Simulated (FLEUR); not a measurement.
## Energy of AgRh along an even scaling of the cell

System: AgRh (P-6m2, 2 atoms in the cell).
Method: Kohn-Sham DFT of a periodic cell, LDA, all-electron, no spin polarisation (FLEUR MaX-R8.1 (later development tree)).

The 5 runs differ only in the geometry, by an even scaling of the cell at fixed fractional positions. The structure derives from a Materials Project entry.

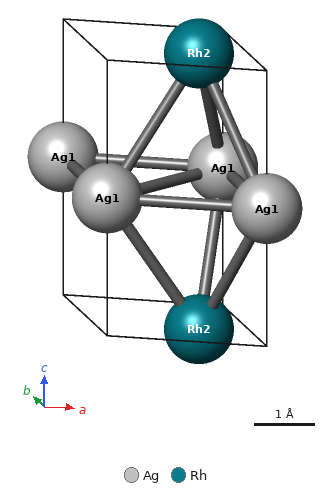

Figure 1. The structure of run 3 (ball-and-stick view of the cell of the calculation, seen slightly off an axis; atoms are numbered from 1 in the order of the input). An atom can appear more than once, as a periodic image.

**Input of run 3**
```
<?xml version="1.0" encoding="UTF-8" standalone="no"?>
<fleurInput fleurInputVersion="0.39">
   <comment>
      AgRh                                                                                                
   </comment>
   <calculationSetup>
      <cutoffs Kmax="4.15" Gmax="12.9" GmaxXC="12.9" numbands="0"/>
      <scfLoop itmax="60" minDistance="0.00001" maxIterBroyd="15" imix="Anderson" alpha="0.05" precondParam="0.0" spinf="2.0" sdNocoIR="T"/>
      <coreElectrons ctail="T" frcor="F" kcrel="0" coretail_lmax="0"/>
      <xcFunctional name="vwn" relativisticCorrections="F"/>
      <magnetism jspins="1"/>
      <soc l_soc="F" theta="0.0" phi="0.0" spav="F"/>
      <expertModes spex="0" secvar="F"/>
      <geometryOptimization l_f="F" forcealpha="1.0" forcemix="BFGS" epsdisp="0.00001" epsforce="0.00001"/>
      <ldaU l_linMix="F" mixParam="0.05" spinf="1.0"/>
   </calculationSetup>
   <cell>
      <bzIntegration valenceElectrons="36.0" mode="hist" fermiSmearingEnergy="0.00183747">
         <kPointListSelection listName="default-1"/>
         <!-- k-points included here -->
         <xi:include xmlns:xi="http://www.w3.org/2001/XInclude" href="kpts.xml"> </xi:include>
      </bzIntegration>
      <!-- symmetry operations included here -->
      <xi:include xmlns:xi="http://www.w3.org/2001/XInclude" href="sym.xml"> </xi:include>
      <bulkLattice scale="1.0000000000">
         <bravaisMatrix>
            <row-1>    5.2488809845427440     0.0000000000000000     0.0000000000000000</row-1>
            <row-2>   -2.6244404922713720     4.5456642740953681     0.0000000000000000</row-2>
            <row-3>    0.0000000000000000     0.0000000000000000     9.0869408222038075</row-3>
         </bravaisMatrix>
      </bulkLattice>
   </cell>
   <atomSpecies>
      <species name="Silver (Ag)" element="Ag" atomicNumber="47">
         <mtSphere radius="2.36" gridPoints="803" logIncrement="0.016"/>
         <atomicCutoffs lmax="10" lnonsphr="10"/>
         <electronConfig flipSpins="F">
            <coreConfig>(1s1/2) (2s1/2) (2p1/2) (2p3/2) (3s1/2) (3p1/2) (3p3/2) (3d3/2) (3d5/2)</coreConfig>
            <valenceConfig>(4s1/2) (4p1/2) (4p3/2) (5s1/2) (4d3/2) (4d5/2)</valenceConfig>
            <stateOccupation state="(5s1/2)" spinUp="0.500000" spinDown="0.500000"/>
         </electronConfig>
         <energyParameters s="5" p="5" d="4" f="4"/>
         <lo type="SCLO" l="0" n="4" eDeriv="0"/>
         <lo type="SCLO" l="1" n="4" eDeriv="0"/>
         <lo type="SCLO" l="1" n="4" eDeriv="1"/>
         <lo type="SCLO" l="2" n="4" eDeriv="2"/>
         <lo type="SCLO" l="3" n="4" eDeriv="2"/>
      </species>
      <species name="Rhodium (Rh)" element="Rh" atomicNumber="45">
         <mtSphere radius="2.36" gridPoints="803" logIncrement="0.016"/>
         <atomicCutoffs lmax="10" lnonsphr="10"/>
         <electronConfig flipSpins="F">
            <coreConfig>(1s1/2) (2s1/2) (2p1/2) (2p3/2) (3s1/2) (3p1/2) (3p3/2) (3d3/2) (3d5/2)</coreConfig>
            <valenceConfig>(4s1/2) (4p1/2) (4p3/2) (5s1/2) (4d3/2) (4d5/2)</valenceConfig>
            <stateOccupation state="(5s1/2)" spinUp="0.500000" spinDown="0.500000"/>
            <stateOccupation state="(4d3/2)" spinUp="1.600000" spinDown="1.600000"/>
            <stateOccupation state="(4d5/2)" spinUp="2.400000" spinDown="2.400000"/>
         </electronConfig>
         <energyParameters s="5" p="5" d="4" f="4"/>
         <lo type="SCLO" l="0" n="4" eDeriv="0"/>
         <lo type="SCLO" l="1" n="4" eDeriv="0"/>
         <lo type="SCLO" l="1" n="4" eDeriv="1"/>
         <lo type="SCLO" l="2" n="4" eDeriv="2"/>
         <lo type="SCLO" l="3" n="4" eDeriv="2"/>
      </species>
   </atomSpecies>
   <atomGroups>
      <atomGroup species="Silver (Ag)">
         <relPos label="                   1">.0000000000 .0000000000 1.000/2.000</relPos>
         <force calculate="T" relaxXYZ="TTT"/>
      </atomGroup>
      <atomGroup species="Rhodium (Rh)">
         <relPos label="                   2">-1.000/3.000 1.000/3.000 .0000000000</relPos>
         <force calculate="T" relaxXYZ="TTT"/>
      </atomGroup>
   </atomGroups>
   <output dos="F" band="F" slice="F">
      <checks vchk="F" cdinf="F"/>
      <bandDOS minEnergy="-.5*Htr" maxEnergy="0.5*Htr" sigma="0.015" storeEVData="T"/>
      <vacuumDOS vacdos="F" integ="F" star="F" nstars="0" locx1="0.0" locy1="0.0" locx2="0.0" locy2="0.0" nstm="0" tworkf="0.0"/>
      <unfoldingBand unfoldBand="F" supercellX="1" supercellY="1" supercellZ="1"/>
      <plotting iplot="0" polar="F">
         <plot TwoD="T" vec1="  1.0  0.0  0.0" vec2="  0.0  1.0  0.0" vec3="  0.0  0.0  1.0" zero="  0.0  0.0  0.0" file="plot"/>
      </plotting>
      <chargeDensitySlicing numkpt="0" minEigenval="0.0" maxEigenval="0.0" nnne="0" pallst="F"/>
      <specialOutput eonly="F"/>
      <moessbauerParams electricFieldGradient="T" isomerShift="T" coreHyperfine="T" valenceHyperfine="T"/>
      <magneticCircularDichroism mcd="F" energyLo="-10.0" energyUp="0.0"/>
   </output>
  <!-- We include the file relax.xml here to enable relaxations (see documentation) -->
  <xi:include xmlns:xi="http://www.w3.org/2001/XInclude" href="relax.xml"> <xi:fallback/> </xi:include>
</fleurInput>
```

Command:
```bash
inpgen -f crystal.txt -profile fastHighL; fleur_MPI
```

Lattice vectors (Å) and fractional positions of run 3:
```
   2.777588    0.000000    0.000000
  -1.388794    2.405462    0.000000
   0.000000    0.000000    4.808602
Ag  0.000000  0.000000  0.500000
Rh  0.666667  0.333333  0.000000
```

Run 4 has the same physical settings and fractional positions; its lattice vectors (Å) are:
```
   2.814140    0.000000    0.000000
  -1.407070    2.437116    0.000000
   0.000000    0.000000    4.871880
```

**Results, with one run withheld**

```tsv
run	volume per atom (Å³)	free energy per atom, from the lowest run given (meV)
1	15.100	0.00
2	15.421	16.73
3	16.064	69.12
4	16.707	?
5	17.028	182.84
```

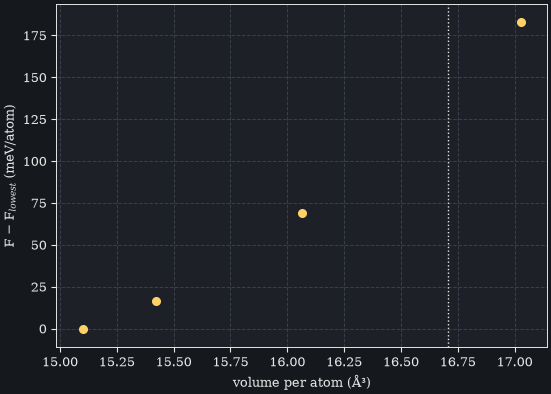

Figure 2. Free energy per atom of the runs given; the dotted line marks run 4.

Fit the runs given and predict run 4.

A quadratic polynomial in V^(−2/3) (the Birch–Murnaghan form), fitted to the 4 runs given, misses them by at most 0.23 meV per atom. With x = V^(−2/3) − 0.15831 Å⁻², it reads F = 51.514 − 13264 x + 6.8096e+05 x² (meV per atom). At run 4 it gives 140.84 meV per atom, and the run itself gives 141.12. The fit has no minimum inside this range.

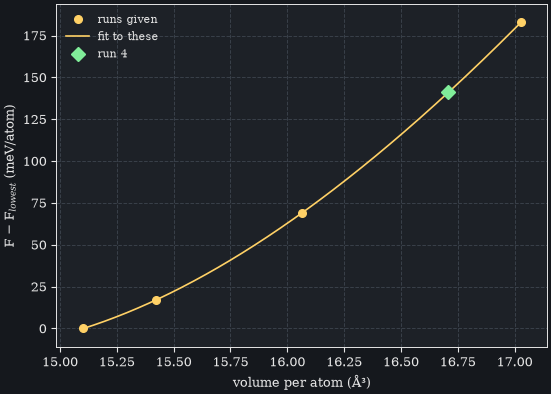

Figure 3. The fit and the withheld run.

**Output (run 4)**
```
Welcome to FLEUR        (www.flapw.de)
      MaX-Release 8.1          (www.max-centre.eu)

 ========== k-point set info ==========
 Selected k-point list: default-1
 k-point list type: mesh
 11 x 11 x 6
 Number of k points: 64

 ------------Calculation Setup---------------------------
 Number of MPI-tasks      :            1
 Number of PE/node        :            1
 Number of OMP-threads    :            1
 Most efficient MPI parallelization for:
           1           2           4           8          16          32          64
 Additional eigenvalue parallelization possible
 Number of basis functions:          359
 Approximate size of matrices (H+S) per k-point:         0.004 GB
 --------------------------------------------------------

 Iteration:     1   Distance:      14.12830199 me/bohr^3

 Iteration:     2   Distance:      11.84521255 me/bohr^3

 Iteration:     3   Distance:       5.50467087 me/bohr^3

 Iteration:     4   Distance:       3.99874427 me/bohr^3

 Iteration:     5   Distance:       3.99842361 me/bohr^3

 Iteration:     6   Distance:       0.76805078 me/bohr^3

 Iteration:     7   Distance:       1.26175413 me/bohr^3

 Iteration:     8   Distance:       0.23713340 me/bohr^3

 Iteration:     9   Distance:       0.18489915 me/bohr^3

 Iteration:    10   Distance:       0.05719461 me/bohr^3

 Iteration:    11   Distance:       0.02989609 me/bohr^3

 Iteration:    12   Distance:       0.01436638 me/bohr^3

 Iteration:    13   Distance:       0.00067786 me/bohr^3

 Iteration:    14   Distance:       0.00051259 me/bohr^3

 Iteration:    15   Distance:       0.00011318 me/bohr^3

 Iteration:    16   Distance:       0.00008472 me/bohr^3

 Iteration:    17   Distance:       0.00004020 me/bohr^3

 Iteration:    18   Distance:       0.00001652 me/bohr^3

 Iteration:    19   Distance:       0.00000396 me/bohr^3

 ********************************************************************
 Run finished successfully
 Stop message:
   all done
 ********************************************************************
```

Run times: 5 timed runs behind this (LDA equation of state; inputs of 2 atoms) took 2.6 to 3.1 min of wall time each (median 2.8 min), on one thread of Intel Xeon at 2.5 GHz (Skylake/Cascade Lake). The hosts were shared, so the times are rough.
